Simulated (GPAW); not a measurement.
# NbP (I4_1md) in GPAW: equation of state

Aim: energy against volume of NbP in PBE, for its equilibrium volume and stiffness.

Everything below comes from runs of GPAW 26.7.0. Logs are shortened: lines on timing, memory, paths and dates and some standing lists are left out, and cuts for length are marked. The log counts tension as positive stress, the text compression.

## (1) Starting point

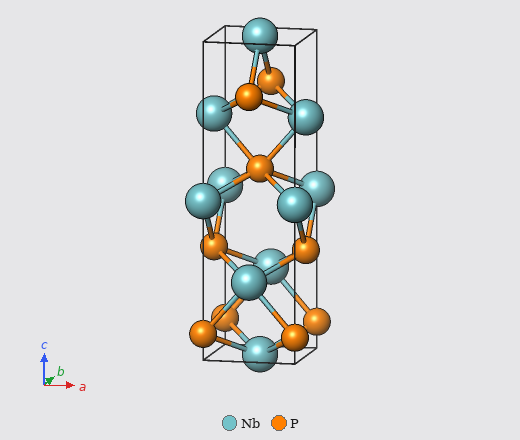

The structure, seen slightly off an axis (niobium teal, phosphorus orange).

The cell is a database's computed one.

## (2) Equation of state, PBE

Contents of run.py:

```python
from ase.eos import EquationOfState
from ase.io import Trajectory, read
from ase.units import GPa
from gpaw import GPAW, PW

atoms = read('NbP.xyz')

traj = Trajectory('eos.traj', 'w')
volumes, energies = [], []
for x in [0.94, 0.96, 0.98, 1.0, 1.02, 1.04, 1.06]:
    a = atoms.copy()
    a.set_cell(atoms.cell * x**(1 / 3), scale_atoms=True)
    calc = GPAW(mode=PW(600),
                xc='PBE',
                kpts={'size': (11, 11, 11), 'gamma': True},
                occupations={'name': 'fermi-dirac', 'width': 0.05},
                nbands=34,
                convergence={'density': 1e-05, 'energy': 1e-05},
                maxiter=150,
                txt=f'eos-{x:.2f}.txt')
    a.calc = calc
    energies.append(a.get_potential_energy(force_consistent=True))
    volumes.append(a.get_volume())
    p = -a.get_stress()[:3].mean() / GPa
    calc.write(f'eos-{x:.2f}.gpw')
    traj.write(a)
    print(f'{x:.2f} {volumes[-1]:10.4f} A^3 {energies[-1]:14.6f} eV {p:9.3f} GPa', flush=True)

v0, e0, B = EquationOfState(volumes, energies, eos='birchmurnaghan').fit()
print(f'V0 = {v0:.4f} A^3, E0 = {e0:.6f} eV, B0 = {B / GPa:.2f} GPa')
```

Contents of NbP.xyz:

```xyz
4
Lattice="-1.6749232544 1.6749232544 5.7401081759 1.6749232544 -1.6749232544 5.7401081759 1.6749232544 1.6749232544 -5.7401081759" Properties=species:S:1:pos:R:3 pbc="T T T"
Nb     1.6749232544      0.0000000000      2.8686856462
Nb     0.0000000000      0.0000000000      5.7387397341
P      0.0000000000      1.6749232544      3.8200163902
P      0.0000000000      0.0000000000      0.9499623022
```

Potentials or basis: GPAW PAW data sets (gpaw-data 1.2.1), pw.

Started as:

```
OMP_NUM_THREADS=1 python run.py
```

What it wrote:

```text
__  _  _
 | _ |_)|_||  |
 |__||  | ||/\| - 26.7.0

Input parameters:
  mode=PW(ecut=600.0),
  convergence={'density': 1e-05, 'energy': 1e-05},
  kpts=MonkhorstPack(size=(11, 11, 11), gamma=True),
  maxiter=150,
  nbands=34,
  occupations=Occupations(name='fermi-dirac', width=0.05),
  xc=XC(name='PBE')

Diagonalizing LCAO Hamiltonian
Converting LCAO to pw mode

       Nb

        P

           Nb

       P

Atoms  # Å, Bohr magnetons
|   | symbol |        x |        y |        z |    initial magnetic moments |
|---|--------|----------|----------|----------|-----------------------------|
| 0 |     Nb | 1.640732 | 0.000000 | 2.810125 | ( 0.0000,  0.0000,  0.0000) |
| 1 |     Nb | 0.000000 | 0.000000 | 5.621590 | ( 0.0000,  0.0000,  0.0000) |
| 2 |      P | 0.000000 | 1.640732 | 3.742035 | ( 0.0000,  0.0000,  0.0000) |
| 3 |      P | 0.000000 | 0.000000 | 0.930570 | ( 0.0000,  0.0000,  0.0000) |

Unit cell  # Å
| periodic |         x |         y |         z |  lengths |     angles |
|----------|-----------|-----------|-----------|----------|------------|
|      yes | -1.640732 |  1.640732 |  5.622930 | 6.082873 | 148.703633 |
|      yes |  1.640732 | -1.640732 |  5.622930 | 6.082873 | 148.703633 |
|      yes |  1.640732 |  1.640732 | -5.622930 | 6.082873 |  44.847726 |

Number of symmetries: 4
Symmetry operations  # r_c * U_cc + t_c -> r_c
|   | kind |            matrix            |
|---|------|------------------------------|
| 0 |  σ   |  1, 1, 1,  0, 0,-1,  0,-1, 0 |
| 1 |  E   |  1, 0, 0,  0, 1, 0,  0, 0, 1 |
| 2 |  C2  |  0, 1, 0,  1, 0, 0, -1,-1,-1 |
| 3 |  σ   |  0, 0,-1,  1, 1, 1, -1, 0, 0 |

BZ-sampling:
  Number of BZ points: 1331
  Number of IBZ points: 216

  Monkhorst-Pack size: [11, 11, 11]
  Monkhorst-Pack shift: [0, 0, 0]

K-points  # in reciprocal-cell coordinates
|     |                                coordinates |     weight |
|-----|--------------------------------------------|------------|
|   0 | (  0.00000000,   0.00000000,   0.00000000) | 0.00075131 |
|   1 | (  0.09090909,  -0.09090909,  -0.09090909) | 0.00150263 |
|   2 | (  0.09090909,  -0.09090909,   0.00000000) | 0.00300526 |
|   3 | (  0.09090909,  -0.09090909,   0.09090909) | 0.00150263 |
|   4 | (  0.09090909,   0.00000000,  -0.09090909) | 0.00300526 |
|   5 | (  0.09090909,   0.00000000,   0.00000000) | 0.00300526 |
|   6 | (  0.09090909,   0.09090909,  -0.09090909) | 0.00150263 |
|   7 | (  0.18181818,  -0.18181818,  -0.18181818) | 0.00150263 |
|   8 | (  0.18181818,  -0.18181818,  -0.09090909) | 0.00300526 |
|   9 | (  0.18181818,  -0.18181818,   0.00000000) | 0.00300526 |
| ... |                                            |            |
| 215 | (  0.45454545,   0.45454545,   0.45454545) | 0.00601052 |

Plane wave coefficients: 2058
Cutoff: 600.0 eV

Spin-components: 1 (collinear spins)
Bands:           34
Projectors:      22
Spin-degeneracy: 2
Datatype:        complex128

Parallelization:
  kpt:    1
  domain: 1
  band:   1

Density:
  Valence electrons: 36.0
  Components: 1
  Grid points: [35 35 35]
  Charge: 0.0  # |e|

Potential:
  Grid points: [35 35 35]

species:
  Nb:
    name:    Niobium
    Z:       41.0
    valence: 13
    core:    28
    charge:  0.0  # [|e|]
    compensation charges:
      type: gauss
      rc: 0.40  # [Å]
      lmax: 2
    cutoffs:
      filter: 2.35  # [Å]
      core: 1.51  # [Å]
    projectors
    | kind |    occ | energy [eV] | rcut [Å] |
    |------|--------|-------------|----------|
    |   4s |  2.000 |     -58.361 |    1.323 |
    |   5s |  1.000 |      -3.980 |    1.323 |
    |   4p |  6.000 |     -34.526 |    1.323 |
    |   5p |  0.000 |      -1.111 |    1.323 |
    |   4d |  4.000 |      -3.041 |    1.244 |
    |    d |        |      24.171 |    1.244 |

    Using partial waves for Nb as LCAO basis

  P:
    name:    Phosphorus
    Z:       15.0
    valence: 5
    core:    10
    charge:  0.0  # [|e|]
    compensation charges:
      type: gauss
      rc: 0.30  # [Å]
      lmax: 2
    cutoffs:
      filter: 1.69  # [Å]
      core: 1.81  # [Å]
    projectors
    | kind |    occ | energy [eV] | rcut [Å] |
    |------|--------|-------------|----------|
    |   3s |  2.000 |     -13.968 |    0.953 |
    |   3p |  3.000 |      -5.506 |    0.953 |
    |    s |        |      13.244 |    0.953 |
    |    p |        |      21.705 |    0.953 |
    |    d |        |       0.000 |    0.953 |

    Using partial waves for P as LCAO basis

Reference energy: -226418.122896  # eV

eigensolver:
  PPCG
  Converge bands: occupied
  niter=2

density mixing:
  MSR1-Mixer
  Pratt-step length: 0.05
  Maximum mixing coefficient: 0.75
  Old densities: 10
  SVD Regularization: 0.005
  Good broyden scale: 1.0
  Trust region scale: 1.0
  Backstep threshold: 4.0
  History deletion threshold: 6.0
  Fourier metric: weight=20.0, sigma=0.015

occupation numbers:
  Fermi-Dirac:
    width: 0.0500  # eV

poisson solver:
  ecut: 4800.0  # eV

xc functional:
  name: PBE with 2 nearest neighbor stencil

convergence criteria:
- Maximum integral of absolute [dens]ity change: 1e-05 electrons / valence electron
- Maximum [total energy] change in last 3 cyles: 1e-05 eV / valence electron
- Maximum integral of absolute [eigenst]ate change: 4e-08 eV^2 / valence electron
maximum number of iterations: 150

SCF iterations
|iter     | |      energy | eigst |  dens |
|---------|-|-------------|-------|-------|
|iter:   1| |  -37.821978 | +0.32 |       |
|iter:   2| |  -37.223611 | -1.93 | -0.96 |
|iter:   3| |  -35.475439 | -0.94 | -1.01 |
|iter:   4| |  -35.450410 | -2.69 | -1.63 |
|iter:   5| |  -35.451522 | -3.16 | -1.93 |
|iter:   6| |  -35.451434 | -4.46 | -2.76 |
|iter:   7| |  -35.451461c| -5.54 | -3.25 |
|iter:   8| |  -35.451370c| -6.01 | -3.22 |
|iter:   9| |  -35.451371c| -7.52c| -4.04 |
|iter:  10| |  -35.451371c| -7.72c| -4.61 |
|iter:  11| |  -35.451371c| -8.02c| -4.91 |
|iter:  12| |  -35.451371c| -8.72c| -5.54c|

Converged in 12 steps
Energy contributions relative to reference atoms: (reference = -226418.122896)

Energy contributions:
  Kinetic:          29.857040
  Coulomb:         -35.372690
  Zero:             -0.209033
  External:          0.000000
  Xc:              -29.724023
  Entropy:          -0.005329
  Spinorbit:         0.000000
  ----------------------------
  Free energy:     -35.454035
  Extrapolated:    -35.451371

dipole moment: (-9.669607, -11.178408, 19.297338)  # |e|*Ang

Fermi level: 11.504
Eigenvalues  # (at kpt = [0.000, 0.000, 0.000])
| band index |      eig [eV] | occ [0-2] |
|------------|---------------|-----------|
|          0 |       -43.290 |     2.000 |
|        ... |               |           |
|         10 |         5.078 |     2.000 |
|         11 |         8.276 |     2.000 |
|         12 |         9.199 |     2.000 |
|         13 |         9.201 |     2.000 |
|         14 |         9.201 |     2.000 |
|         15 |         9.648 |     2.000 |
[... 8 lines left out ...]
|         24 |        15.871 |     0.000 |
|         25 |        15.871 |     0.000 |
|        ... |               |           |
|         33 |        24.866 |     0.000 |

No gap
No difference between direct/indirect transitions

Stress tensor  # eV/Ang^3
|         x |         y |         z |
|-----------|-----------|-----------|
| -0.077341 | -0.000000 |  0.000000 |
| -0.000000 | -0.077341 | -0.000000 |
|  0.000000 | -0.000000 | -0.062537 |

# Writing to eos-0.94.gpw (mode='')
```

It took 64 min on 1 thread of Intel Xeon Platinum 8488C (Sapphire Rapids), shared host; peak memory 1 GiB.

What came out:

```
Equilibrium volume                        : 15.98 Å³/atom
Bulk modulus at fixed shape and positions : 191 GPa
Pressure derivative of the bulk modulus   : 4.3
```

Energy against volume, from the lowest point:
| volume (Å³/atom) | energy (meV/atom) |
| --- | --- |
| 15.137 | 28.78 |
| 15.459 | 10.30 |
| 15.781 | 1.02 |
| 16.103 | 0.00 |
| 16.425 | 6.42 |
| 16.747 | 19.51 |
| 17.069 | 38.60 |

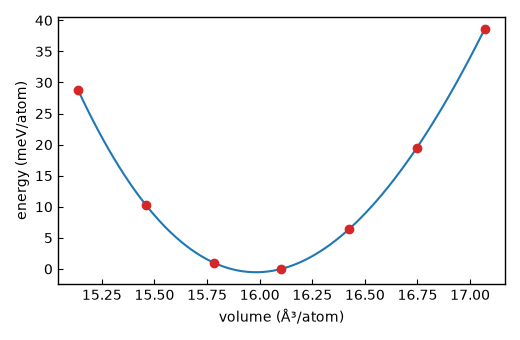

Energy against volume with the fitted curve.

Caveat: the cell was scaled at fixed shape and fractional positions, which overstates the stiffness of a crystal with free parameters, most of all of layers and chains; the program warned that so skewed a cell can give wrong results.
